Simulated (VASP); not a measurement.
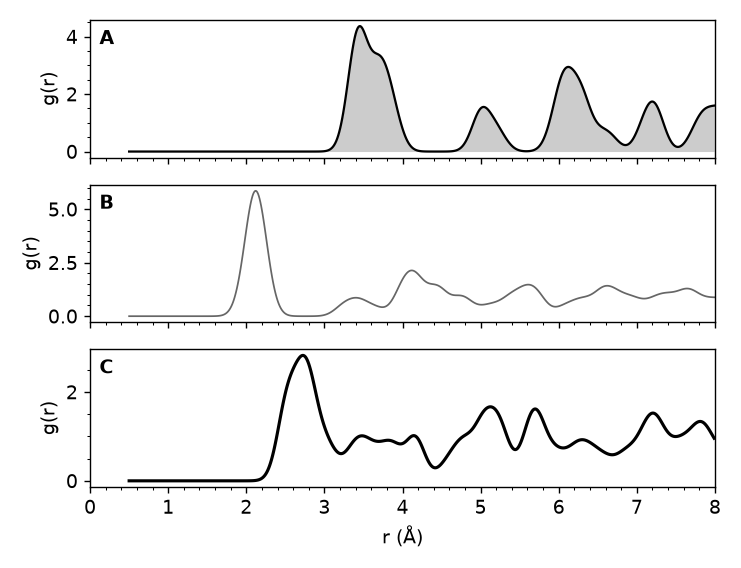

Partial pair correlation functions g(r) computed from the static structure of HfO₂, each distance broadened by a Gaussian of σ = 0.12 Å. It is based on a cell listed in the Materials Project, as set up for an electronic-structure calculation.

```cif
data_structure
_symmetry_space_group_name_H-M 'Pca2_1'
_symmetry_Int_Tables_number 29
_cell_length_a 5.2195
_cell_length_b 5.0048
_cell_length_c 5.0327
_cell_angle_alpha 90.000
_cell_angle_beta 90.000
_cell_angle_gamma 90.000
_cell_volume 131.46
loop_
_atom_site_label
_atom_site_type_symbol
_atom_site_symmetry_multiplicity
_atom_site_Wyckoff_symbol
_atom_site_fract_x
_atom_site_fract_y
_atom_site_fract_z
_atom_site_occupancy
Hf1 Hf 4 a 0.96699 0.73252 0.74144 1
O1 O 4 a 0.63213 0.92865 0.87927 1
O2 O 4 a 0.23395 0.53988 0.49229 1
```

Assign each lettered curve to its atom pair.

panel A is Hf–Hf (first distance 3.39 Å); panel B is Hf–O (first distance 2.02 Å); panel C is O–O (first distance 2.51–2.52 Å).

Give the first two coordination shells of each pair (distances closer than 0.12 Å counted as one shell; neighbours averaged over all atoms of the first element).

| pair | first shell (Å) | neighbours in it | second shell (Å) | neighbours in the second |
| --- | --- | --- | --- | --- |
| Hf–Hf | 3.39–3.50 | 6 Hf per Hf | 3.69–3.74 | 4 |
| Hf–O | 2.02–2.23 | 7 O per Hf | 3.25 | 1 |
| O–O | 2.51–2.81 | 7 O per O | 2.96 | 1 |

The PBE single point behind this (12 atoms in its input) took 4.8 min of wall time on one MPI rank of Intel Xeon Platinum 8488C (Sapphire Rapids). Launch command: `mpirun -np 1 vasp_std > vasp.out`. The host was shared with other jobs, which can slow a run.
